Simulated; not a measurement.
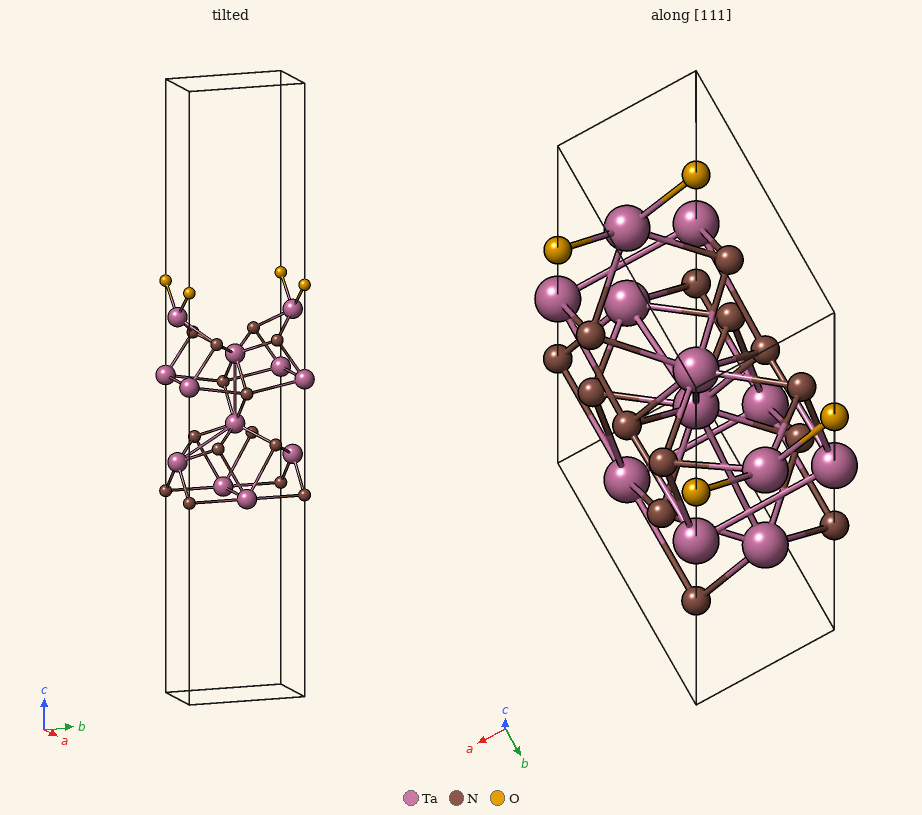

Structure drawing (ball-and-stick), viewed slightly off an axis and along [111]. Thin lines show the simulation cell, with boundary atoms drawn in all their periodic places.

What is this?

Its composition is Ta6N6O. In the cell are 6 Ta, 6 N, 1 O, which makes 1 formula unit. Counting atoms within bonding range gives coordination numbers of Ta 6 to 11 (mean 8.3), N 4 to 6 (mean 5.0) and O 2. Some metal-metal contacts may not be counted.

Its origin is a structure based on an entry of the Crystallography Open Database, from which, or from its relaxed cell, a slab was cut and an adsorbate added. The atoms were relaxed in a fixed cell with the program, DFT PBEsol, scalar-relativistic, plane waves, PAW, but for six held in place.

Some atoms or directions were held in place while the rest relaxed, and force components of up to 2.6 eV/Å remain.

The PBEsol relaxation behind this (13 atoms in its input) took 6 min of wall time on 2 threads of Intel Xeon Platinum 8488C (Sapphire Rapids), with a peak memory of 0.95 GiB. The host was shared with other jobs. The program was a development build.
